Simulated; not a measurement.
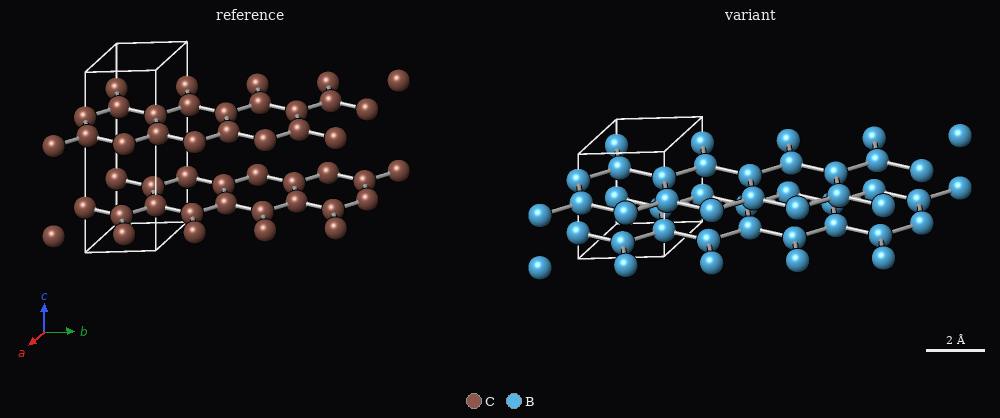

Left: a crystal of C (set up in P6_3/mmc). Right: the same structure after one change, at the same scale. Style: ball-and-stick. Shown: the cell of the calculation, repeated 2 × 4 × 1 with one cell outlined, from a free direction.

The calculation used an electronic-structure code, DFT r2SCAN, scalar-relativistic, plane waves, PAW. Set-up: plane-wave cutoff 500 eV; occupations gaussian; smearing width 0.1 eV; no spin polarisation. The k-mesh is chosen for each cell (18×18×6, 18×18×10).

Q: What distinguishes the right structure from the left one?

A: Every carbon atom is replaced by boron, which gives B. Cell and atoms are relaxed again (to zero pressure within 0.1 GPa, forces under 0.01 eV/Å).

Q: And its effect?

A: The volume per atom goes from 9.19 to 7.91 Å³. It is metallic before and after. The drawn cell changes as follows: a = b 2.456 → 2.990 Å (+21.8 %), c 7.036 → 4.085 Å (−41.9 %); the volume changes by −13.9 %. The space group stays P6_3/mmc (No. 194).

Limits of the set-up: without a dispersion correction the spacing of layers or molecules that only dispersion holds together is unreliable.

Time and hardware: of two of the runs behind this (r2SCAN cell relaxation; inputs of 4 atoms), the shorter took 18 s of wall time and the longer 84 s, on one thread of Arm Neoverse N1 or Arm Neoverse V1. The hosts were shared, and the program was a development build.
